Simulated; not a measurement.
HfSeS

```cif
data_structure
_symmetry_space_group_name_H-M 'P 1'
_symmetry_Int_Tables_number 1
_cell_length_a 3.6954
_cell_length_b 3.6954
_cell_length_c 6.3058
_cell_angle_alpha 90.000
_cell_angle_beta 90.000
_cell_angle_gamma 120.000
_cell_volume 74.57
loop_
_atom_site_label
_atom_site_type_symbol
_atom_site_fract_x
_atom_site_fract_y
_atom_site_fract_z
_atom_site_occupancy
Hf1 Hf 0.00000 0.00000 0.98757 1
S1 S 0.66667 0.33333 0.76633 1
Se1 Se 0.33333 0.66667 0.24611 1
```

Space group P3m1; a structure from a database of computed crystals, not necessarily the ambient phase; started from the HfSeS prototype, which need not be the ambient phase.

Method: DFT PBE, spin-orbit coupling, plane waves, PAW.

In a PAW calculation such maps are meaningful between the atoms, not at the nuclei.

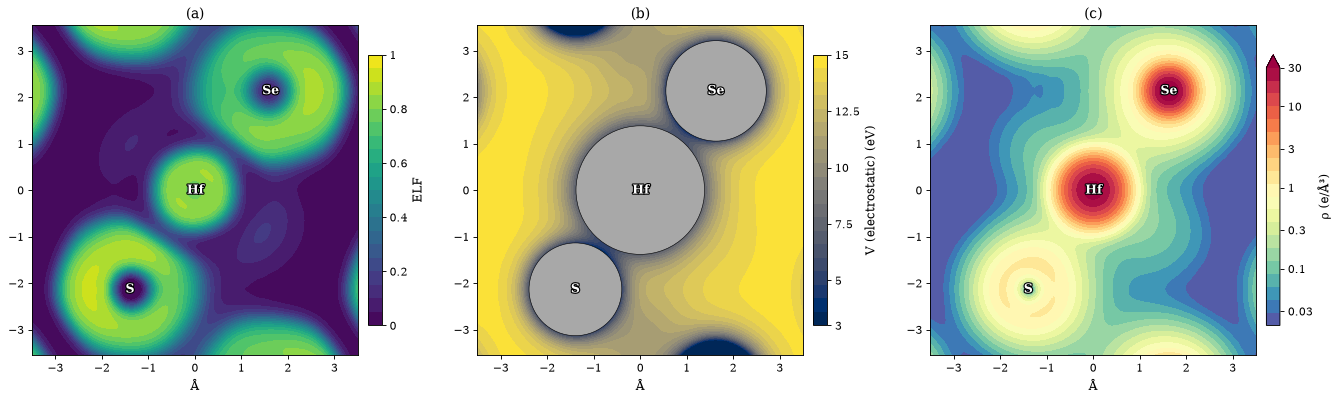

Figure 1. (a) ELF; (b) electrostatic potential energy of an electron; (c) valence electron density on the (110) plane of the conventional cell. Grey discs cover the atomic cores in the potential map.

> Read the bonding off the picture.

Atoms in the plane: Hf, S and Se.
Hf–S (2.55 Å): the density is about 0.46 e/Å³ at the midpoint; the ELF peaks at about 0.85 in the valence shell of S, 0.8 Å from its nucleus, and is about 0.40 at the midpoint.
Hf–Se (2.69 Å): ρ is about 0.41 e/Å³ halfway; the ELF is about 0.45 at the midpoint.
Between the atoms the lowest density in this plane is 0.007 e/Å³.
The features right at Hf lie inside the PAW spheres, where the map follows smoothed inner orbitals and isn't to be read closely.
Outside the cores the potential energy rises away from the atoms and is highest about 2.6 Å from the nearest atoms; its zero is arbitrary.

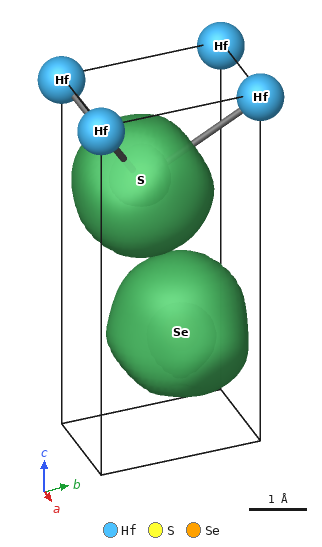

Figure 2. Isosurface of the electron localisation function at 0.7 (green), seen slightly off an axis. Core shells and regions of very low density are left out. Sticks mark near contacts.

> Where are the electrons localised?

The ELF exceeds this value in one region wrapped around S (its valence shell) and one region wrapped around Se (its valence shell), counted in one cell of 3 atoms. Any copies at cell faces, edges or corners count once.

> Does the calculation make it a metal, or give it a gap?

It is gapped, with a Kohn–Sham gap of 0.55 eV on the k-point mesh (the band edges may lie off the mesh, which would make the gap smaller).

Timing: the PBE single point with spin-orbit coupling behind this (3 atoms in its input) took 80 s (wall time) on 4 threads of Arm Neoverse V2, with a peak memory of 1.2 GiB. The command was `dft run input.yaml --threads 4 --pin off --max-ram 9216MiB --backend cpu --events-out ev --progress --plain --runs-dir out`. The host was shared, and the program was a development build.
